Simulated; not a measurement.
# Run report: Au, single-point calculation

Au (P6₃/mmc, 2 atoms in the cell), computed with DFT r2SCAN, scalar-relativistic, plane waves, PAW, no spin polarisation.

The structure derives from an entry of the Crystallography Open Database.

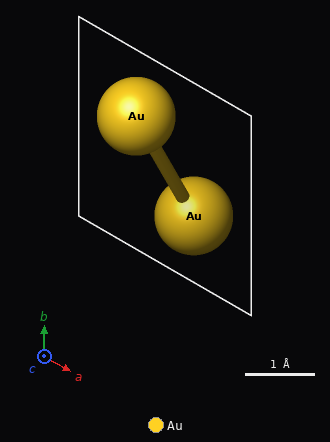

*The structure as given in the input (ball-and-stick view of the cell of the calculation, along the c axis). An atom can appear more than once, as a periodic image.*

Input file
```yaml
crystal:
  lattice:
    - [2.8999984104, 0.0, 0.0]
    - [-1.4499992052, 2.5114722944, 0.0]
    - [0.0, 0.0, 4.88]
  atoms:
    - { symbol: Au, position: [0.3333333333, 0.6666666667, 0.75] }
    - { symbol: Au, position: [0.6666666667, 0.3333333333, 0.25] }
basis:
  ecutwfc: 500
kpoints:
  mp_grid: { grid: [24, 24, 12] }
hamiltonian:
  xc: r2scan
scf:
  occupations: { method: gaussian, width: 0.15 }
output:
  forces: true
  stress: true
  eigenvalues: true
  write_density: true
  write_potential: true
  elf: true
  volumetric_format: npy
```

Launch command:
```bash
dft run input.yaml --threads 1 --pin off --max-ram 2560MiB --backend cpu --events-out ev --progress --plain --runs-dir out
```

Output
```
Engine: dft, x86_64-unknown-linux-gnu
Pseudopotentials: kind: paw
Pseudopotential: Au, paw, valence charge 19, recommended cutoff 500 eV (meta_gga), Au.paw
Functional definition: r2SCAN
  parameter k0 = 0.174
  parameter k1 = 0.065
  parameter a1 = 4.9479
  exchange = r2scan_x(k0 = k0, k1 = k1, a1 = a1)
  correlation = r2scan_c
Crystal: 2 atoms, lattice volume = 35.542 Å³
Basis set: ecut = 500 eV, 893 PW (Γ), exchange–correlation on 96×96×144 points (64 copies of the dense FFT grid, shifted against one another)
Bands: 23, of which v1, the nominal top of the filled ones, is band 19 counted from 1 (18 counted from 0)
Symmetry: 24 space group operations
Space group: P63/mmc (ITA 194), of the structure as read, at distance tolerance 3.3e-5 Å
k-points: 427 of 6912
Non-local potential: Au, projectors of the file, l = 0: 3, l = 1: 2, l = 2: 2, l = 3: 1
PAW form: soft (Blöchl's): semilocal exchange-correlation on the pseudo side does not see the compensation charge
PAW frozen core: Au, regenerated for the run's functional (the file was generated under x = pbe(κ = 0.804, μ = 0.2195149727645171), c = pbe(β = 0.06672455060314922))
PAW one-centre angular grid: Au, 590 points (default); XC on 160 Gauss nodes
Initial density: superposition of atomic densities (neutral atoms: chi_scale 0, normalization atom), corrected by the library's trained network
Initial wavefunctions: pseudopotential atomic-orbital guess
Functional: x = r2scan, c = r2scan; τ floored in thin density (d = 2e-4 eV/Å³)
SCF iter   1: F=—  HF=-26327.018374 eV  |F-HF|=—  |Δ(HF+E_count)|=         —  Δρ=1.50e-2  dr2=8.24e-2  dr2_τ=5.67e-3  ethr=1.77e-3  ⟨swp⟩=4.6  Hψ=36707  notcnv=0
preconditioner: auto → Kerker (q_TF=auto, 2.759 Å⁻¹)  [metal: Δε(μ)=0.017 eV  Ē_g=11.322 eV  σ=0.150 eV  W_gap=0.06  n_scr=10 (ndim 8)  ℏωp=29.2 eV  f_vac=0.000  D(μ)=0.71/eV (n_scr^D=2)]
SCF iter   2: F=—  HF=-26327.001068 eV  |F-HF|=—  |Δ(HF+E_count)|=   1.73e-2  Δρ=5.93e-3  dr2=1.18e-2  dr2_τ=2.19e-3  ethr=2.17e-4  ⟨swp⟩=1.7  Hψ=16154  notcnv=0
SCF iter   3: F=—  HF=-26327.001763 eV  |F-HF|=—  |Δ(HF+E_count)|=   6.96e-4  Δρ=2.16e-3  dr2=1.33e-3  dr2_τ=5.78e-5  ethr=3.12e-5  ⟨swp⟩=2.1  Hψ=13547  notcnv=0
SCF iter   4: F=—  HF=-26327.002187 eV  |F-HF|=—  |Δ(HF+E_count)|=   4.23e-4  Δρ=6.37e-4  dr2=9.63e-5  dr2_τ=8.32e-6  ethr=3.50e-6  ⟨swp⟩=2.0  Hψ=17872  notcnv=0
SCF iter   5: F=—  HF=-26327.002218 eV  |F-HF|=—  |Δ(HF+E_count)|=   3.11e-5  Δρ=1.86e-4  dr2=1.47e-5  dr2_τ=7.27e-7  ethr=2.54e-7  ⟨swp⟩=2.2  Hψ=15412  notcnv=0
SCF iter   6: F=—  HF=-26327.002218 eV  |F-HF|=—  |Δ(HF+E_count)|=   3.18e-7  Δρ=3.67e-5  dr2=4.85e-7  dr2_τ=1.13e-8  ethr=3.86e-8  ⟨swp⟩=2.0  Hψ=14240  notcnv=0
SCF iter   7: F=-26327.002218 eV  HF=-26327.002218 eV  |F-HF|=1.26e-8  |Δ(HF+E_count)|=   1.53e-7  Δρ=8.66e-6  dr2=2.73e-8  dr2_τ=3.17e-9  ethr=2.63e-10  ⟨swp⟩=9.6  Hψ=67973  notcnv=0
SCF 1 converged in 7 iterations: F = -26327.002218 eV  dr2 = 2.73e-8
  greatest PAW one-centre occupation: 1.003 electrons in one spin orbital (limit 2), on the Au atom at site 1 (counted from 0), in its partial waves of l = 0
```

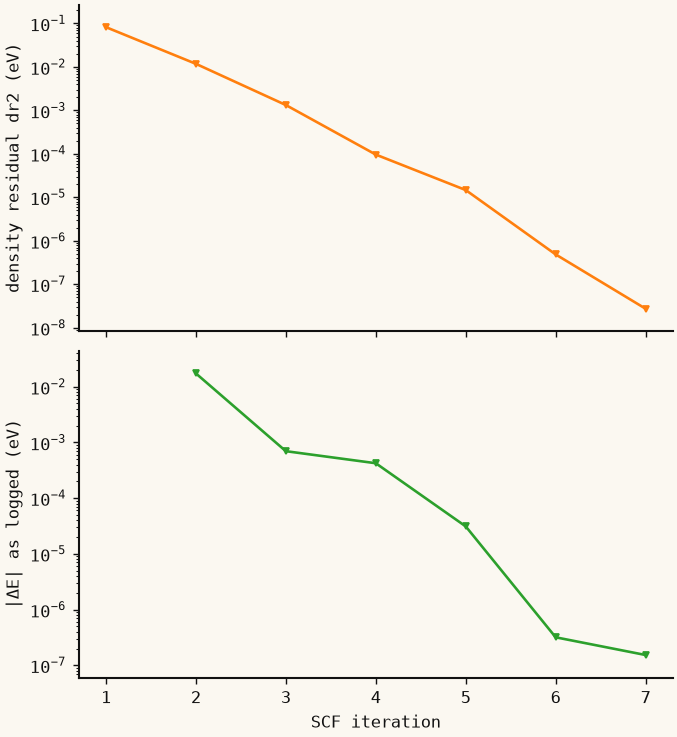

*Convergence of the self-consistent field: density residual dr2 and size of the energy change against the SCF iteration.*

The residual falls at every step.

```
SCF converged after 7 iterations
Free energy (F): -26327.002218 eV
Harris-Foulkes:  -26327.002218 eV  (|F-HF|=1.26e-8)
Internal energy: -26326.993639 eV  (E = F + TS)
E sigma→0 (E₀):  -26326.997929 eV
Entropy (-TS):   -0.008579 eV (-4.290 meV/atom)
Fermi energy:    19.370821 eV
--- Per-component energies (eV) ---
  E_band       = -488.389294
  E_kinetic    = 1210.203847
  E_local      = -3547.289313  (includes V_loc(G=0)·N_el)
  E_nonlocal   = 152.058721
  E_hartree    = 1509.224484
  E_xc         = -435.661616
  E_vxc        = -612.706298  (∫ρ·V_xc dr)
  E_paw        = -19462.654165  (= ΣΔE_a)
  E_vpaw       = -750.936532  (= ΣTr[D̂ρ^β])
  E_aug_tail   = 0.001409  (compensation charges beyond the density's cutoff)
  E_vtau       = 41.821332  (kinetic-family band-sum trace: ∫τ·v_τ [+ j·A + Jᵃ·Aᵃ] dr)
  E_ewald      = -5752.524359
  E_core_change = -0.352647  (= ΣΔE_core)
  E_smearing   = -0.008579  (= −TS)
  E_closure    = 0.000000  (closes the sum)
  Σ components = -26327.002218   (vs F -26327.002218, Δ=0.00e0)
--- Forces (eV/Å), atoms counted from 1 ---
  atom   1  Au     0.00000000    -0.00000000     0.00000000
  atom   2  Au     0.00000000     0.00000000     0.00000000
  max |Σ_I F_I| component: 1.85e-17 eV/Å
--- Stress (GPa, compression-positive) ---
       -1.465440       0.000000       0.000000
       -0.000000      -1.465440       0.000000
        0.000000       0.000000      -1.680883
  P = ⅓ Tr σ = -1.5373 GPa (-15.373 kbar)
--- Band table (eV; the first three rows and the last of 427) ---
  k-point 0: bands = ["-88.1284", "-88.1196", "-39.0840", "-38.9303", "-38.9303", "-38.9051", "-38.9051", "-38.9051", "9.7250", "12.0496", "14.4389", "14.7217", "14.7217", "15.0129", "15.0129", "15.6816", "15.6816", "16.9829", "16.9829", "18.5648", "21.8869", "34.6683", "35.6569"]
  k-point 1: bands = ["-88.1282", "-88.1197", "-39.0810", "-38.9299", "-38.9299", "-38.9082", "-38.9055", "-38.9055", "9.7825", "12.0491", "14.4265", "14.7079", "14.7079", "14.9966", "14.9966", "15.7238", "15.7238", "16.9743", "16.9743", "18.1028", "22.4581", "34.4960", "35.7819"]
  k-point 2: bands = ["-88.1278", "-88.1202", "-39.0721", "-38.9286", "-38.9286", "-38.9172", "-38.9068", "-38.9068", "9.9522", "12.0415", "14.3935", "14.6769", "14.6769", "14.9510", "14.9510", "15.8379", "15.8379", "16.9462", "16.9462", "17.1922", "23.6998", "34.1511", "35.8742"]
  k-point 426: bands = ["-88.1148", "-88.1148", "-39.0635", "-39.0635", "-39.0375", "-39.0375", "-38.9466", "-38.9466", "13.4340", "13.4340", "14.0882", "14.0882", "14.7471", "14.7471", "15.5434", "15.5434", "17.0498", "17.0498", "23.6442", "23.6442", "24.1428", "24.1428", "26.0818"]
```

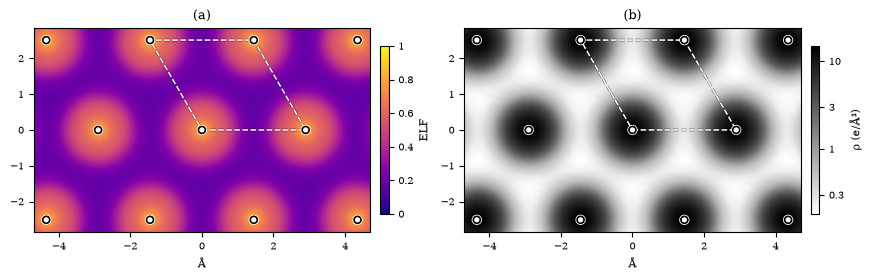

*(a) ELF; (b) valence electron density on the (001) plane of the conventional cell. Circles mark the nuclei in the plane (Au).*

The section cuts through Au sites. Au–Au (2.90 Å): ρ is about 0.26 e/Å³ halfway; the ELF is about 0.20 at the midpoint (no shared electron pair). Away from the nuclei the density in this plane falls to 0.18 e/Å³ at its lowest. The strong features right at Au lie inside the PAW spheres (semicore, d or f shells) and say nothing about bonding. The plotted fields are those of the smooth pseudo-waves, so they aren't physical inside the PAW spheres.

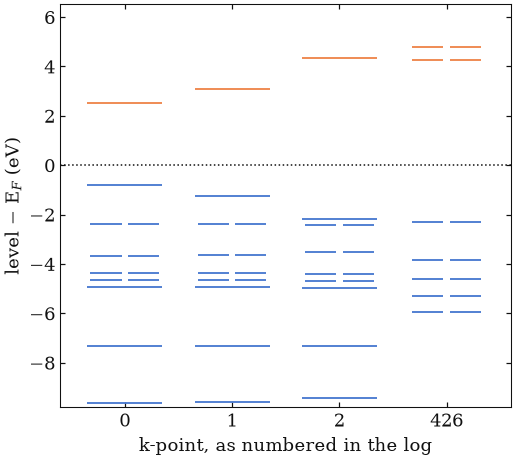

*Kohn–Sham levels near the Fermi level (dotted) at the few k-points that the log prints; levels within 0.02 eV of each other stand side by side.*

The system is metallic on the full mesh.

Results in brief

- outcome: converged
- space group (tolerance 0.01 Å): P6₃/mmc (194)
- electrons treated: 38
- free energy: −26327.0022 eV
- Fermi energy: 19.371 eV
- gap on the k-point mesh: none (metallic)
- pressure: −1.54 GPa
- largest force (length of the vector): under 0.001 eV/Å
- hardware: 1 thread of AMD EPYC (Zen 5), 176 GiB of memory available, shared host
- wall time: 16 s
- peak memory: 0.67 GiB

Remarks

Spin–orbit coupling is left out, which matters for Au.
